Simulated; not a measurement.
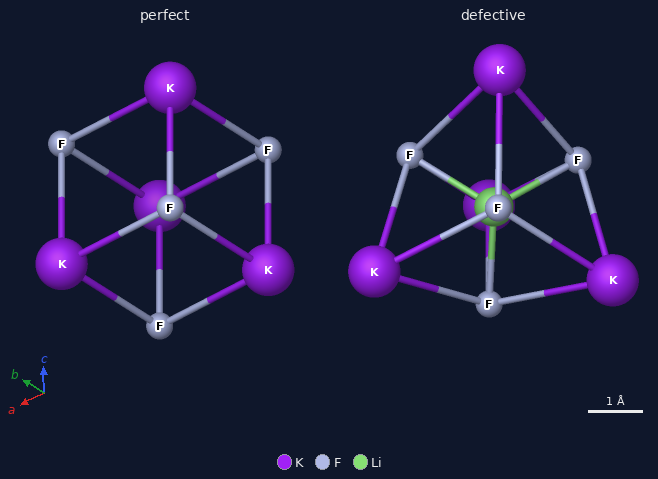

Left: perfect KF. Right: the same region with one point defect, after relaxing the atoms in a supercell of 40 sites. A ball-and-stick model of the atoms within 3.8 Å of one point, seen from a free direction.

Method: DFT PBE, scalar-relativistic, plane waves, PAW. Settings: plane-wave cutoff 420 eV; k-point mesh 2 × 2 × 2; occupations gaussian; smearing width 0.01 eV; mesh shifted by (0.5, 0.5, 0.5); no spin polarisation. The cell is small and the k-mesh coarse, so the numbers are rough. A uniform background neutralises the charged cell. The axes drawn are those of the host's conventional cell.

> Which defect is it?

An extra lithium atom is put between the host's atoms (an interstitial).

The charge state of the cell is +1.

> What does the relaxation do around it?

The Li atom starts with 4 K at 2.35 Å, 4 F at 2.35 Å around its place and ends with 4 F at 1.91 Å. Of the host's atoms, a fluorine atom moves furthest from its site, by 0.43 Å.

Wall times, where recorded: PBE single point (40 atoms), 3.5 s; PBE relaxation (41 atoms), 24 s. They ran on 4 threads (processor not recorded). This isn't a like-for-like benchmark. The program was a development build.
